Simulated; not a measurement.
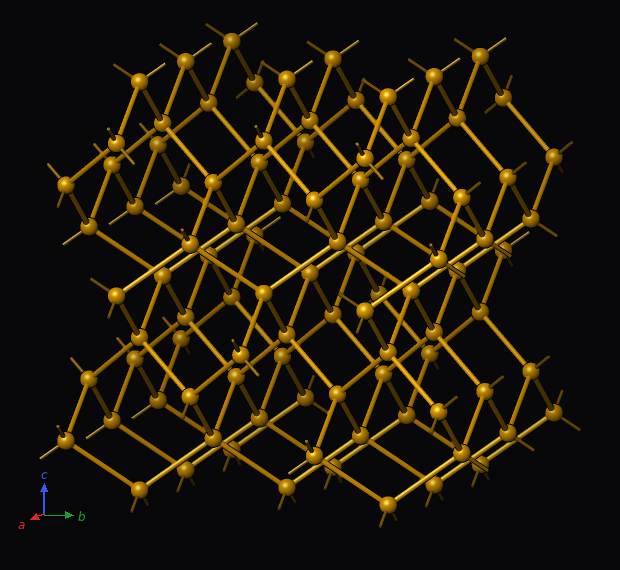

The picture shows a finite piece of the underlying net of a crystal structure, nodes on the atoms' positions. Nodes are coloured by topological kind. Short stubs are edges that leave the cut-out.

What net is this?

A uninodal 4-connected, three-periodic net.

Give point symbol and coordination sequence.

6^6, sequence 4, 12, 27, 50, 77, 112.

Origin of the net. SiO2 (space group Fddd, No. 70): the geometry relaxed with DFT PBE, scalar-relativistic, plane waves, PAW. Bonds are taken as O–Si below 1.8 Å. The graph is simplified in the usual way: terminal and isolated atoms are pruned, two-connected atoms become edges. Si is a 4-connected node. O becomes part of the edges.

A run of the PBE cell relaxation behind this (12 atoms in its input) took 99 s on 2 threads of Arm Neoverse V1, with a peak memory of 0.62 GiB. The host was shared, so the time is rough. The program was a development build.
